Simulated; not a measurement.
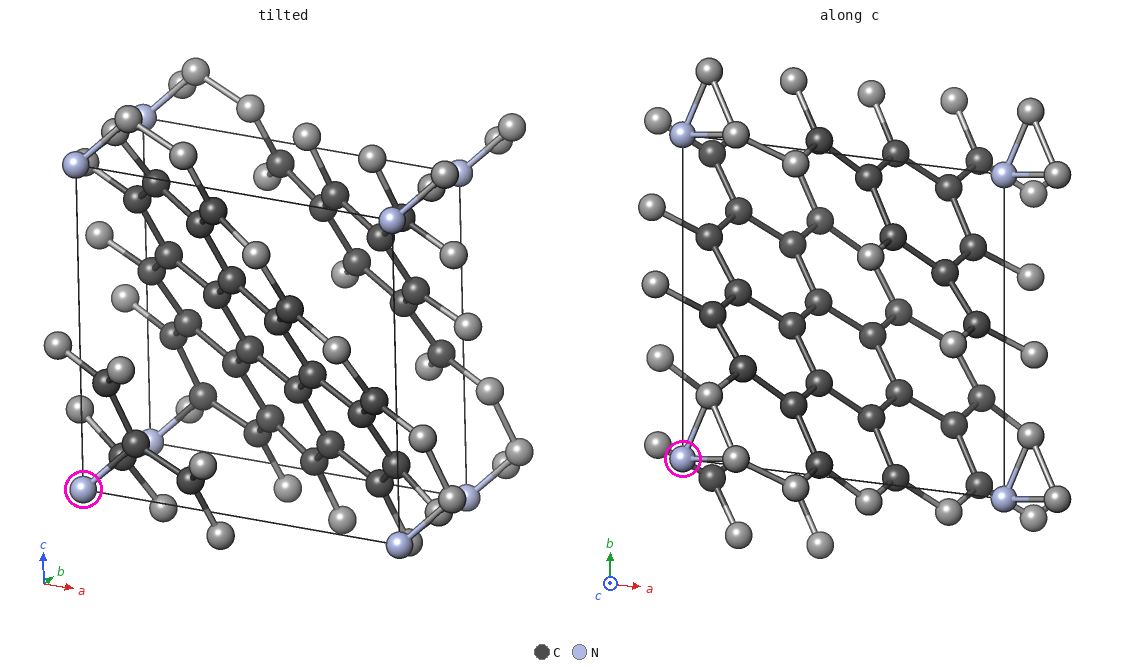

Shown here is a ball-and-stick view of the crystal, taken slightly off an axis and along the c axis. Lines trace the edges of the simulation cell. The bonded neighbours beyond the faces are included, in fainter colours.

Size of the cell: a = 6.613 Å, b = 6.619 Å, c = 6.619 Å, α = 96.28°, β = 96.34°, γ = 96.34°.

The composition is C$_{32}$N.

What is the topology of the bonding, in broad terms?

Answer. The contacts within bonding distance build C32N layers parallel to (111).

Which atom does the ring mark, and what are its neighbours?

Answer. It is the only nitrogen atom in the cell, bonded to two C in a bent arrangement at about 1.4 Å.

The cell started as a structure listed in the Materials Project, repeated into a supercell with a point defect put in. Later steps of the study changed the cell or its atoms. A calculation with the program used it as input.

Timing: a run of the PBE+D3(BJ) path search behind this (33 atoms in its input) took 7.2 min of wall time on 4 threads of Intel Xeon 6975P-C (Granite Rapids), with a peak memory of 2.3 GiB. The host was shared, and the program was a development build.
